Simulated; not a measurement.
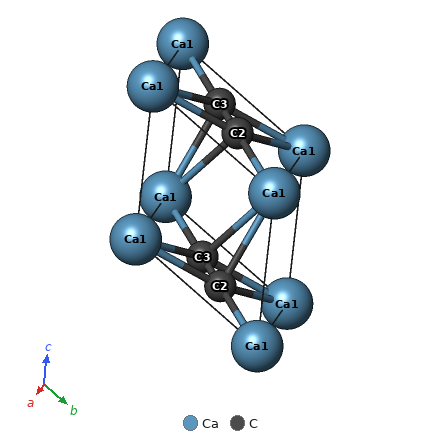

The system is CaC2 (I4/mmm, No. 139; 3 atoms in the cell); the picture shows the reference structure. The energy is mapped over volume and the cell's shape. First axis: volume per atom. Second axis: c/a of the conventional cell. Nothing is relaxed (fractional coordinates fixed). The grid has 7 × 7 points. Points are written as (first, second). Energies are in meV/atom, from the lowest grid point. These are results of an electronic-structure code, DFT r2SCAN, scalar-relativistic, plane waves, PAW, not measurements. Settings: cutoff 520 eV, k-mesh 12×12×12, gaussian smearing 0.05 eV, no spin polarisation.

Its coordinates:

```xyz
3
Lattice="-1.9334 1.9334 3.1962 1.9334 -1.9334 3.1962 1.9334 1.9334 -3.1962" Properties=species:S:1:pos:R:3 pbc="T T T"
Ca    0.0000    0.0000    0.0000
C     0.0000    0.0000    3.8221
C     0.0000    0.0000    2.5703
```

Range: volume per atom from 14.66 to 17.20 Å³; c/a of the conventional cell from 1.526 to 1.791.

Predict the map.

The lowest grid point is at (15.93 Å³, 1.653). It is the only kind of minimum in the scanned range. The highest grid point, (14.66 Å³, 1.526), lies 222 meV/atom above the lowest. Round the minimum the valley is strongly tilted: raising volume per atom shifts the best value of c/a of the conventional cell downwards (coupling k₁₂/√(k₁₁k₂₂) about 0.6). The gap on the k-mesh is 1.7 eV at the lowest point and runs from 0.9 to 2.2 eV over the map.

```tsv
c/a of the conventional cell ↓, volume per atom →	14.66	15.08	15.51	15.93	16.36	16.78	17.20
1.791	60	60	67	80	100	124	153
1.744	32	26	28	37	52	72	97
1.698	23	11	6	9	19	35	55
1.653	36	15	4	0	3	13	28
1.610	72	42	22	10	6	9	17
1.567	133	93	63	42	29	24	25
1.526	222	169	128	97	75	60	52
```

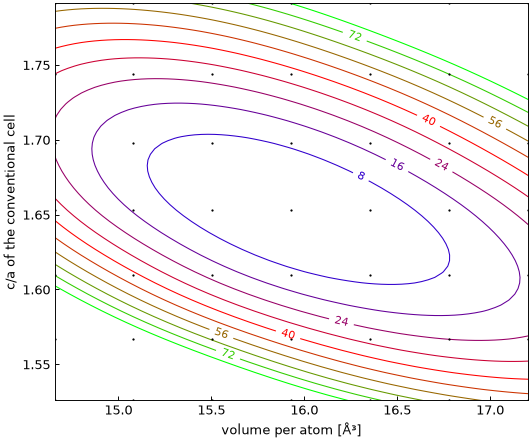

The picture shows contour lines labelled in meV/atom (none above 80), dots at the grid points. Between grid points the surface is interpolated.

Each point was launched as `dft run input.yaml --threads 1 --pin off --max-ram 2048MiB --backend cpu --events-out ev --progress --plain --runs-dir out`. The whole map (49 points run) took 14 min on 1 thread of Arm Neoverse V1, with other jobs on the host.
